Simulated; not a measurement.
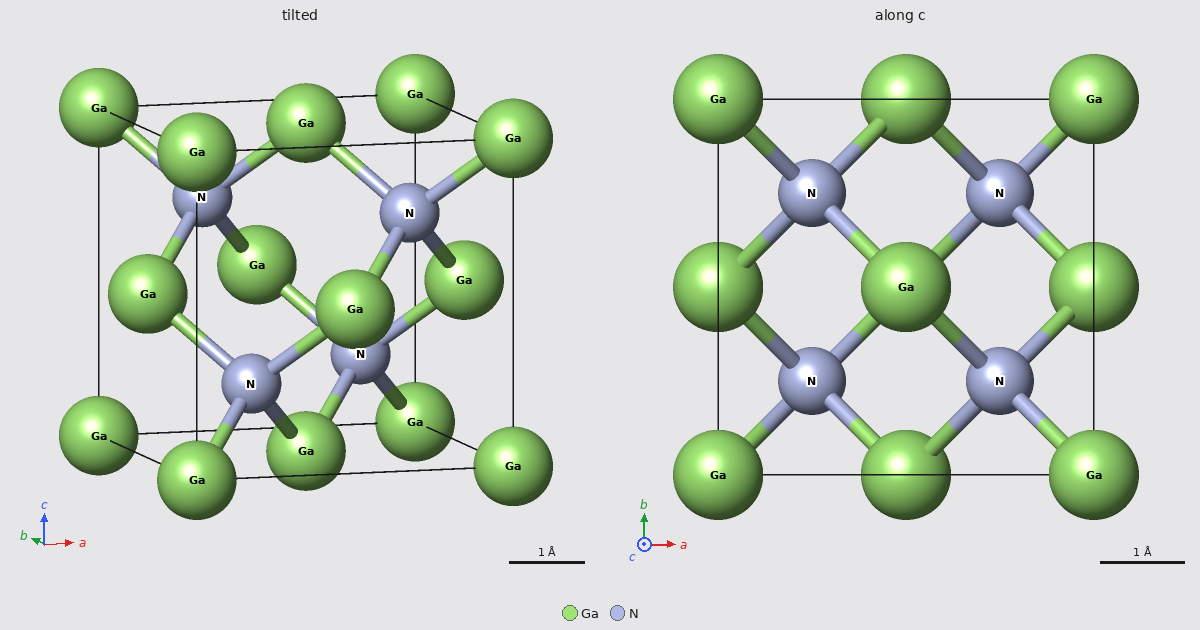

View slightly off an axis and along the c axis, drawn as a ball-and-stick model. The conventional unit cell is outlined; an atom on or near a face, edge or corner is repeated at each equivalent position.

GaN, zinc blende (sphalerite type), space group F-43m (No. 216), a = 4.474 Å, b = 4.474 Å, c = 4.474 Å, α = 90.00°, β = 90.00°, γ = 90.00°. Provenance: a structure listed in the Materials Project. The cell was then strained or its atoms displaced on purpose. It went into a calculation with the program.

This one geometry was computed with an electronic-structure code (DFT, plane waves, PAW) at three levels of theory: PBE, r2SCAN and HSE06. It was relaxed with r2SCAN and then strained.

> Which level gives the highest pressure at this volume, and what does that say about its equilibrium volume?

Highest: PBE (9.6 GPa), which points to the largest equilibrium volume. Lowest, with the smallest volume: r2SCAN (3.3 GPa) and HSE06 (3.3 GPa). Levels within 0.5 GPa of each other can't be told apart.

> How does the band gap change with the level of theory?

PBE: a gap of 1.86 eV, direct; r2SCAN: a gap of 2.28 eV, direct; HSE06: a gap of 3.12 eV, direct.

> Collect the results in a table.

| level | cutoff (eV) | k-mesh of the run's cell | gap (eV) | pressure (GPa) |
| --- | --- | --- | --- | --- |
| PBE | 420 | 10×10×10 | 1.86 | 9.6 |
| r2SCAN | 500 | 10×10×10 | 2.28 | 3.3 |
| HSE06 | 420 | 6×6×6 | 3.12 | 3.3 |

Gaps are taken on the k-mesh, the band path or extra points of each run.

Wall times with 2 atoms in the input: PBE single point, 1.2 s; r2SCAN single point, 2.3 s; HSE06 single point, 23 s. They ran on 4 threads of Arm Neoverse N1. Launch command: `dft run input.yaml --threads 4 --pin off --max-ram 3686MiB --backend cpu --events-out ev --progress --plain --runs-dir out`. The times give a sense of scale, and aren't a controlled comparison. The hosts were shared with other jobs. The program was a development build.
